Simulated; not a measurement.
Consider Ti$_{14}$Sn (cell with a defect).

Input

```
crystal:
  lattice:
    - [4.112035046, 4.112035046, -4.112035046]
    - [-4.112035046, -4.112035046, -4.112035046]
    - [-4.112035046, 4.112035046, 4.112035046]
  atoms:
    - { symbol: Sn, position: [0.5, 0.5, 0.0] }
    - { symbol: Ti, position: [0.75, 0.25, 0.0] }
    - { symbol: Ti, position: [0.75, 0.75, 0.5] }
    - { symbol: Ti, position: [0.0, 0.75, 0.25] }
    - { symbol: Ti, position: [0.25, 0.5, 0.25] }
    - { symbol: Ti, position: [0.5, 0.25, 0.25] }
    - { symbol: Ti, position: [0.75, 0.0, 0.25] }
    - { symbol: Ti, position: [0.0, 0.0, 0.0] }
    - { symbol: Ti, position: [0.5, 0.75, 0.75] }
    - { symbol: Ti, position: [0.75, 0.5, 0.75] }
    - { symbol: Ti, position: [0.0, 0.5, 0.5] }
    - { symbol: Ti, position: [0.25, 0.25, 0.5] }
    - { symbol: Ti, position: [0.5, 0.0, 0.5] }
    - { symbol: Ti, position: [0.0, 0.25, 0.75] }
    - { symbol: Ti, position: [0.25, 0.0, 0.75] }
basis:
  ecutwfc: 420
  xc_grid: 2
kpoints:
  mp_grid: { grid: [4, 4, 4], shift: [0.5, 0.5, 0.5] }
hamiltonian:
  xc: pbe
scf:
  occupations: { method: gaussian, width: 0.1 }
output:
  forces: true
  stress: false
  eigenvalues: true
  write_density: true
  write_potential: true
  elf: true
  volumetric_format: npy
relax:
  adjacent_minimum: "off"
  f_tol: 0.02
  max_steps: 60
```

Run with:

```sh
dft run input.yaml --threads 4 --pin off --max-ram 10240MiB --backend cpu --events-out ev --progress --plain --runs-dir out
```

The fields are those of the run's last geometry, not of the input's.

Computed without spin polarisation.

The calculation used an electronic-structure code, DFT PBE, scalar-relativistic, plane waves, PAW.

> What can the converged valence pseudo-density and electron localisation function tell about the bonding?

Ti–Ti (2.76 Å): ρ at the midpoint is about 0.22 e/Å³; the ELF is about 0.20 at the midpoint: no localised pair shows between them.
Ti–Sn (2.97 Å): ρ at the midpoint is about 0.22 e/Å³; the ELF is about 0.45 at the midpoint.
Ti–Ti (2.81 Å): ρ is about 0.21 e/Å³ halfway; the ELF is about 0.25 at the midpoint (no shared electron pair shows on this line).
Ti–Ti (2.86 Å): ρ at the midpoint is about 0.21 e/Å³; the ELF is about 0.25 at the midpoint; no shared electron pair shows on this line.

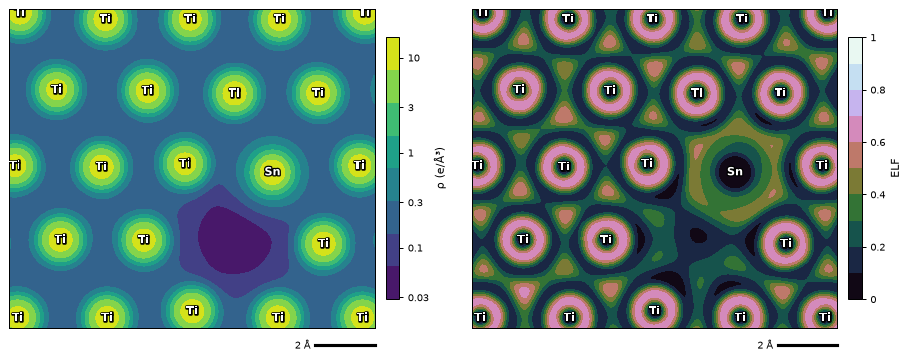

Computed valence pseudo-density and electron localisation function on the (111) plane of the calculation cell, in this order. 

The density is the valence pseudo-density of a PAW calculation; it isn't the true density close to the nuclei.

Timing: the PBE relaxation behind this (15 atoms in its input) took 2.6 min on 4 threads of Arm Neoverse V2, with a peak memory of 1.1 GiB. The host was shared, and the program was a development build.
